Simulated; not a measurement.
Ga₁₅As₁₇: geometry relaxation (part 2 of 2)

Ga₁₅As₁₇ (defect cell, 32 atoms in the cell); DFT, LDA, plane waves, PAW, no spin polarisation; cutoff 420 eV, 1×1×1 k-mesh, Gaussian smearing of 0.02 eV. The structure derives from a Materials Project entry. It belongs to a series of runs on one base structure; here: As on a Ga site (a), charge +0, atoms relaxed at the host's cell. The settings are looser than a standard set-up, so the numbers are not reference values.

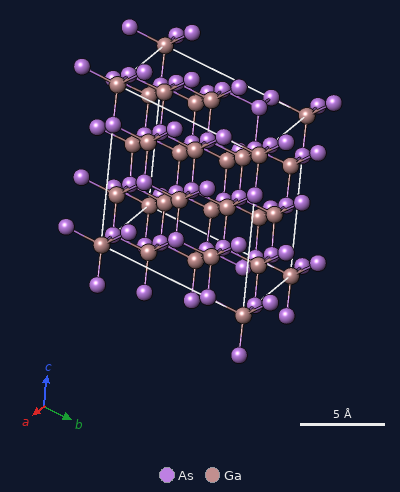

Fig. 1: The geometry at step 3 of the log (ball-and-stick view of the cell of the calculation, seen slightly off an axis; bonded neighbours outside the cell are drawn too).

### Output, continued
```
  k-point 0: bands = ["-27.9090", "-27.9082", "-27.9073", "-27.8989", "-27.8988", "-27.1148", "-27.1083", "-27.0944", "-27.0868", "-27.0846", ... 60 levels left out ..., "-26.7676", "-26.7670", "-26.7664", "-26.7661", "-26.7660", "-26.7656", "-26.7652", "-26.7651", "-26.7648", "-26.7646", "-26.7643", "-26.7641", "-26.7629", "-26.7626", "-26.7620", "-6.7128", "-6.7108", "-6.7101", "-6.7094", "-6.6944", "-6.6941", "-6.6772", "-6.6765", "-6.6751", "-6.6719", "-6.6704", "-6.6697", "-6.6675", "-6.6658",
      "-6.6639", "-6.6009", "-6.6008", "-6.6005", "-6.5917", "-6.5912", "-6.5901", "-6.5893", "-6.5880", "-6.5870", "-6.5857", "-6.5849", "-6.5847", "-6.5840", "-6.5833", "-6.5828", "-6.5788", "-6.5776", "-6.5756", "-6.5561", "-6.5554", "-6.5540", "-6.5507", "-6.5505", "-6.5503", "-6.5370", "-6.5364", "-6.5361", "-6.5355", "-6.5345", "-6.5335", "-6.5315", "-6.5309", "-6.5307", "-6.5300", "-6.5292", "-6.5291", "-6.5276", "-6.5261", "-6.5250",
      "-6.5246", "-6.5230", "-6.5206", "-6.5194", "-6.5149", "-6.5140", "-6.4536", "-6.4532", "-6.4527", "-6.4521", "-6.4513", "-6.4512", "-6.4437", "-6.4432", "-6.4430", "-6.3837", "-6.3830", "-6.3826", "-6.3801", "-6.3796", "-6.3794", "-4.9660", "-3.9344", "-3.0795", "-3.0759", "-3.0733", "-2.8773", "-2.8770", "-2.8756", "-2.8709", "-2.8671", "-2.8641", "-2.8214", "-2.8168", "-1.9955", "-1.9939", "-1.9919", "-0.7641", "1.3157", "1.3167",
      "1.8123", "2.4660", "2.4770", "2.4875", "2.5559", "2.5577", "2.5591", "2.5597", "2.5624", "2.5688", "2.6330", "2.6347", "4.3004", "4.3041", "4.3048", "4.7098", "4.8044", "4.8051", "4.8334", "4.8347", "4.8365", "4.8664", "4.8684", "4.8692", "5.4472", "5.4481", "5.4494", "5.5791", "5.5792", "5.5799", "6.7684", "6.7700", "6.7717", "7.0309", "7.0319", "7.0331", "7.1055", "7.1075", "7.1229", "7.1607",
      "7.1618", "7.1632", "8.2712", "8.3293", "8.3301", "8.3311", "9.1989", "9.4243", "9.4330", "9.4464", "9.9181", "9.9195", "10.3801", "10.5364", "10.5385", "10.5417", "10.9693", "10.9726", "10.9741", "11.0332", "11.0359", "11.0371", "11.0474", "11.0512", "11.7595", "11.7623", "11.7655", "12.9839", "12.9925", "12.9956", "13.4309", "13.8870", "13.8881", "13.9055", "13.9070", "13.9093", "13.9452", "13.9470", "13.9761", "13.9879",
      "13.9953", "14.0005", "14.0025", "14.0044", "14.0191", "14.0198", "14.0252", "14.0487", "14.0495", "14.0531", "14.0602"]
--- Relaxed structure (4 steps of the walk, 4 accepted, 0 SCFs on fresh bases) ---
  F+E_penalty+E_count = -136761.15664360 eV   max|allowed force component| = 2.229e-2 eV/Å
  atoms:
    - { symbol: As, position: [0.24875745075645184, 0.7514774240928741, 0.0016991667575695923] }
    - { symbol: Ga, position: [-0.000893678173208734, 0.7497916471176103, 0.2529201004939141] }
    - { symbol: Ga, position: [0.7495041960141321, 0.751096745500243, 0.5010370576453739] }
    - { symbol: Ga, position: [0.5033627722409847, 0.5008266971699151, -0.0004430492010675791] }
    - { symbol: Ga, position: [0.5025371499390009, 0.7498257041126188, 0.7501780855495135] }
    - { symbol: Ga, position: [0.2497293259398087, 0.5000064396519004, 0.2527405241496966] }
    - { symbol: Ga, position: [-0.0029273185545578935, 0.49733838582451206, 0.49710290729591927] }
    - { symbol: Ga, position: [0.7493658953624049, 0.2508290291796692, 0.0007186929474531922] }
    - { symbol: Ga, position: [0.7453314411642825, 0.49529282626230553, 0.7448291084010137] }
    - { symbol: Ga, position: [0.5000259123041616, 0.2541246793163938, 0.2496545795264549] }
    - { symbol: Ga, position: [0.248979272719051, 0.24989022636210417, 0.4996930300810233] }
    - { symbol: Ga, position: [-0.00031208795885702845, 0.004535645354006423, -0.0005548075161653666] }
    - { symbol: Ga, position: [-0.003151252343789851, 0.2478865599833558, 0.7464036380892392] }
    - { symbol: Ga, position: [0.753252419114623, -0.0004782122155616575, 0.24908768417922367] }
    - { symbol: Ga, position: [0.5002009070125784, 0.0004944434486181049, 0.5036477639588364] }
    - { symbol: Ga, position: [0.2496562703082784, 0.003070975307558149, 0.7491404026119144] }
    - { symbol: As, position: [0.5105466889718223, 0.010794404129282953, 0.2601464801565787] }
    - { symbol: As, position: [0.24953197293701745, 0.9994024220623008, 0.49953853900320583] }
    - { symbol: As, position: [1.0008562363821585, 1.0022199526484974, 0.7501698695272693] }
    - { symbol: As, position: [0.7501277442298752, 0.7499121864220559, 0.2502035120492715] }
    - { symbol: As, position: [0.7498518269446459, 1.0000128865846114, 0.9991851026181129] }
    - { symbol: As, position: [0.4983458753490235, 0.7499597893372986, 0.5005392081989183] }
    - { symbol: As, position: [0.24983669990158147, 0.75029143033079, 0.7423312921574945] }
    - { symbol: As, position: [0.0006104608870115269, 0.5008514947076179, 0.25118043035698534] }
    - { symbol: As, position: [0.9872766015379882, 0.749769911964216, 0.9988459097380895] }
    - { symbol: As, position: [0.749684356217331, 0.4998799725515348, 0.49895980745305984] }
    - { symbol: As, position: [0.5001874071603054, 0.49990330110179837, 0.7493149459666122] }
    - { symbol: As, position: [0.24996673395943292, 0.25089155405888003, 0.2497370492164408] }
    - { symbol: As, position: [0.250203124765499, 0.49186784557375823, -0.000232784570926986] }
    - { symbol: As, position: [0.9983576832313268, 0.24947996609637435, 0.4986580125573719] }
    - { symbol: As, position: [0.7495473987580048, 0.24943340832278932, 0.7497088433133288] }
    - { symbol: As, position: [0.49847613382163297, 0.2508094955400719, -0.0008720871117238876] }
```

### Trajectory as extended XYZ (Å, eV, eV/Å), 4 frames, from step=1 to step=4
```
32
Lattice="-5.6034 5.6034 -5.6034 5.6034 -5.6034 -5.6034 -5.6034 -5.6034 5.6034" Properties=species:S:1:pos:R:3:forces:R:3 step=1 energy=-136760.81622
As    2.8674   -2.8746   -5.5228   -0.4057  -0.1269  -0.8023
Ga    2.8017   -5.6034   -2.8017    0.1996   0.0334  -0.0095
Ga   -2.8017   -2.8017   -5.6034   -0.0243   0.0035   0.0127
Ga    0.0000    0.0000   -5.6034   -0.1617   0.2080  -0.2613
Ga   -2.8017   -5.6034   -2.8017   -0.0189  -0.0458   0.0549
Ga    0.0000   -2.8017   -2.8017    0.0076  -0.0822  -0.0521
Ga    0.0000   -5.6034    0.0000    0.1019   0.0601   0.1614
Ga   -2.8017    2.8017   -5.6034   -0.0089   0.0048   0.0193
Ga   -5.6034   -2.8017   -2.8017    0.5811   0.4606   0.4961
Ga   -2.8017    0.0000   -2.8017   -0.1160   0.0724  -0.0852
Ga   -2.8017   -2.8017    0.0000   -0.0093  -0.1254   0.0128
Ga    0.0000    0.0000    0.0000    0.6248  -0.5257  -0.5291
Ga   -2.8017   -5.6034    2.8017   -0.0312   0.0363  -0.0369
Ga   -5.6034    2.8017   -2.8017   -0.7254   0.7815  -0.7553
Ga   -5.6034    0.0000    0.0000   -0.0674   0.0534  -0.0346
Ga   -5.6034   -2.8017    2.8017    0.1770  -0.3230  -0.1635
As   -4.3046    1.4460   -1.4929    0.9326  -1.0817   0.8573
As    1.4008   -7.0042   -4.2025   -0.0447   0.1893  -0.0497
As   -4.2025   -4.2025   -7.0042   -0.0223  -0.1017  -0.2001
As   -1.4008   -1.4008   -7.0042   -0.0283   0.0544  -0.0547
As   -4.2025   -7.0042   -4.2025   -0.0939   0.0337  -0.0326
As   -1.4008   -4.2025   -4.2025    0.0956  -0.1140   0.1534
As   -1.3725   -7.0451   -1.3863   -0.1060   0.5464  -0.1865
As    1.4008   -4.2025   -1.4008   -0.1041   0.0386  -0.1271
As   -6.8319   -4.2384   -4.1742   -0.8697  -0.5022   0.7109
As   -4.2025   -1.4008   -4.2025    0.0061   0.0959   0.0720
As   -4.2025   -4.2025   -1.4008   -0.0836   0.0538  -0.0215
As   -1.4008   -1.4008   -1.4008    0.0233   0.1428   0.0091
As    1.4012   -1.4081   -4.2510   -0.1566   0.2842   0.8125
As   -7.0042    1.4008   -4.2025    0.1105   0.0290   0.0275
As   -7.0042   -1.4008   -1.4008    0.0099  -0.0590  -0.0521
As   -1.4008    1.4008   -4.2025    0.2082  -0.0947   0.0539
32
Lattice="-5.6034 5.6034 -5.6034 5.6034 -5.6034 -5.6034 -5.6034 -5.6034 5.6034" Properties=species:S:1:pos:R:3:forces:R:3 step=2 energy=-136761.12745
As    2.8124   -2.8398   -5.6020   -0.0038  -0.0508   0.0086
Ga    2.7914   -5.6204   -2.7728    0.0197   0.0343  -0.0532
Ga   -2.8027   -2.8215   -5.5986    0.0136  -0.0293   0.0034
Ga    0.0018    0.0025   -5.6300   -0.0233  -0.0165  -0.0257
Ga   -2.8423   -5.5952   -2.8070    0.0530  -0.0399   0.0213
Ga   -0.0240   -2.8078   -2.7893   -0.0176   0.0522   0.0204
Ga    0.0234   -5.5873    0.0161    0.0183   0.0176  -0.0189
Ga   -2.7982    2.7842   -5.5952    0.0071  -0.0282  -0.0031
Ga   -5.5782   -2.7866   -2.7899    0.1110   0.1525   0.0956
Ga   -2.7749   -0.0083   -2.8333    0.0260  -0.0102   0.0173
Ga   -2.7947   -2.8003    0.0084    0.0134   0.0602   0.0101
Ga    0.0246   -0.0015   -0.0120    0.1295  -0.1269  -0.1602
Ga   -2.7681   -5.5859    2.8048    0.0378  -0.0420  -0.0248
Ga   -5.5982    2.8055   -2.8003   -0.2345   0.2515  -0.2084
Ga   -5.6389   -0.0178    0.0082   -0.0334  -0.0355  -0.0183
Ga   -5.5826   -2.8064    2.7851    0.0747   0.0208  -0.0630
As   -4.2705    1.3451   -1.4711    0.1800  -0.1879   0.1477
As    1.4005   -6.9832   -4.2118   -0.0246  -0.0555   0.1183
As   -4.1919   -4.2113   -7.0312   -0.0363   0.0059   0.0628
As   -1.4056   -1.4143   -7.0005    0.0657   0.0440  -0.0059
As   -4.2108   -7.0129   -4.2138    0.0429   0.0685   0.1010
As   -1.4084   -4.2214   -4.1785    0.0054   0.0107  -0.0361
As   -1.3616   -6.9729   -1.4303   -0.0180   0.1121  -0.0884
As    1.3905   -4.1925   -1.4091    0.0062  -0.1320   0.0390
As   -6.9098   -4.2588   -4.1393   -0.2373  -0.0696   0.0792
As   -4.1877   -1.3975   -4.2031   -0.0545   0.0191  -0.0065
As   -4.2044   -4.1837   -1.3935    0.0041  -0.1055  -0.0713
As   -1.4000   -1.3836   -1.3930    0.0342  -0.0415  -0.0961
As    1.3791   -1.3701   -4.1722   -0.0885   0.0670   0.0501
As   -6.9797    1.4154   -4.2015   -0.0184  -0.0911   0.0609
As   -7.0113   -1.4215   -1.4034    0.0449   0.1501  -0.0004
As   -1.3620    1.3909   -4.2113   -0.0971  -0.0039   0.0448
32
Lattice="-5.6034 5.6034 -5.6034 5.6034 -5.6034 -5.6034 -5.6034 -5.6034 5.6034" Properties=species:S:1:pos:R:3:forces:R:3 step=3 energy=-136761.15664
As    2.8074   -2.8265   -5.5952   -0.0027   0.0067  -0.0109
Ga    2.7892   -5.6236   -2.7792    0.0037   0.0064  -0.0068
Ga   -2.7986   -2.8164   -5.6009    0.0051   0.0058  -0.0006
Ga   -0.0117    0.0167   -5.6293    0.0022   0.0040   0.0067
Ga   -2.8179   -5.5892   -2.8139    0.0024   0.0064  -0.0054
Ga   -0.0138   -2.8186   -2.7849    0.0081   0.0016  -0.0044
Ga    0.0177   -5.5886    0.0151    0.0033   0.0001  -0.0021
Ga   -2.7975    2.7895   -5.6004   -0.0030   0.0064  -0.0058
Ga   -5.5746   -2.7725   -2.7781   -0.0087  -0.0170  -0.0103
Ga   -2.7768   -0.0210   -2.8269   -0.0049   0.0083   0.0075
Ga   -2.7949   -2.8051    0.0046   -0.0066   0.0123  -0.0076
Ga    0.0303   -0.0241   -0.0268   -0.0141   0.0139   0.0188
Ga   -2.7757   -5.5890    2.8110   -0.0078   0.0021   0.0076
Ga   -5.6192    2.8277   -2.8223    0.0076  -0.0057   0.0058
Ga   -5.6222   -0.0221    0.0165    0.0135   0.0168  -0.0031
Ga   -5.5794   -2.8160    2.7816   -0.0052   0.0027   0.0061
As   -4.2580    1.3426   -1.4636    0.0076  -0.0065   0.0124
As    1.4027   -7.0009   -4.1992   -0.0092  -0.0088   0.0008
As   -4.1958   -4.2111   -7.0205    0.0039  -0.0065   0.0080
As   -1.4032   -1.4008   -7.0033    0.0056  -0.0090  -0.0074
As   -4.1971   -7.0006   -4.2063   -0.0223  -0.0001  -0.0038
As   -1.3948   -4.2146   -4.1900   -0.0129  -0.0069  -0.0055
As   -1.3553   -6.9638   -1.4445    0.0154  -0.0006  -0.0075
As    1.3956   -4.2105   -1.4024    0.0014   0.0000   0.0041
As   -6.9278   -4.2661   -4.1364   -0.0076  -0.0020  -0.0214
As   -4.1956   -1.3961   -4.2059    0.0060  -0.0017   0.0171
As   -4.2003   -4.1971   -1.4052   -0.0163  -0.0069  -0.0093
As   -1.3942   -1.4046   -1.4071    0.0008   0.0110   0.0058
As    1.3554   -1.3528   -4.1594    0.0046  -0.0064   0.0101
As   -6.9904    1.4021   -4.1979    0.0170  -0.0031   0.0165
As   -7.0032   -1.3986   -1.3968    0.0101  -0.0092  -0.0105
As   -1.3829    1.3927   -4.2034    0.0028  -0.0139  -0.0047
32
Lattice="-5.6034 5.6034 -5.6034 5.6034 -5.6034 -5.6034 -5.6034 -5.6034 5.6034" Properties=species:S:1:pos:R:3:forces:R:3 step=4 energy=-136761.15664
As    2.8074   -2.8265   -5.5952   -0.0027   0.0066  -0.0109
Ga    2.7892   -5.6236   -2.7792    0.0037   0.0064  -0.0069
Ga   -2.7986   -2.8164   -5.6009    0.0051   0.0058  -0.0006
Ga   -0.0117    0.0167   -5.6293    0.0022   0.0040   0.0067
Ga   -2.8179   -5.5892   -2.8139    0.0025   0.0064  -0.0054
Ga   -0.0138   -2.8186   -2.7849    0.0081   0.0016  -0.0044
Ga    0.0177   -5.5886    0.0151    0.0032   0.0001  -0.0021
Ga   -2.7975    2.7895   -5.6004   -0.0030   0.0065  -0.0058
Ga   -5.5746   -2.7725   -2.7781   -0.0087  -0.0169  -0.0103
Ga   -2.7768   -0.0210   -2.8269   -0.0049   0.0083   0.0076
Ga   -2.7949   -2.8051    0.0046   -0.0066   0.0123  -0.0076
Ga    0.0303   -0.0241   -0.0268   -0.0140   0.0138   0.0187
Ga   -2.7757   -5.5890    2.8110   -0.0079   0.0021   0.0076
Ga   -5.6192    2.8277   -2.8223    0.0075  -0.0055   0.0057
Ga   -5.6222   -0.0221    0.0165    0.0136   0.0168  -0.0030
Ga   -5.5794   -2.8160    2.7816   -0.0052   0.0027   0.0061
As   -4.2580    1.3426   -1.4636    0.0077  -0.0065   0.0125
As    1.4027   -7.0009   -4.1992   -0.0092  -0.0088   0.0009
As   -4.1958   -4.2111   -7.0205    0.0040  -0.0066   0.0080
As   -1.4032   -1.4008   -7.0033    0.0056  -0.0090  -0.0074
As   -4.1971   -7.0006   -4.2063   -0.0223  -0.0001  -0.0038
As   -1.3948   -4.2146   -4.1900   -0.0129  -0.0069  -0.0055
As   -1.3553   -6.9638   -1.4445    0.0154  -0.0007  -0.0075
As    1.3956   -4.2105   -1.4024    0.0014  -0.0001   0.0041
As   -6.9278   -4.2661   -4.1364   -0.0076  -0.0020  -0.0214
As   -4.1956   -1.3961   -4.2059    0.0060  -0.0017   0.0171
As   -4.2003   -4.1971   -1.4052   -0.0163  -0.0069  -0.0092
As   -1.3942   -1.4046   -1.4071    0.0009   0.0110   0.0058
As    1.3554   -1.3528   -4.1594    0.0046  -0.0065   0.0101
As   -6.9904    1.4021   -4.1979    0.0170  -0.0031   0.0165
As   -7.0032   -1.3986   -1.3968    0.0101  -0.0092  -0.0105
As   -1.3829    1.3927   -4.2034    0.0028  -0.0139  -0.0047
```

### Results in brief

| quantity | value |
| --- | --- |
| outcome | converged |
| electrons treated | 450 |
| free energy | −136761.1566 eV |
| Fermi energy | 8.765 eV |
| gap on the k-point mesh | 0.87 eV |
| final volume | 703.74 Å³ |
| largest force (length of the vector) at the end | 0.027 eV/Å |
| wall time | 22 s (CPU time 70 s) |
| peak memory | 0.91 GiB |

Settings noted for this run: As on a Ga site (a), charge +0, atoms relaxed at the host's cell. These settings are looser than, or depart from, a standard set-up, so the numbers are not reference values for this system. The k-point mesh is coarse (a preliminary or cheap run), so energies and forces are approximate.

Hardware: 4 threads of Intel Xeon at 2.7 GHz. The machine was shared, and the program was a development build.
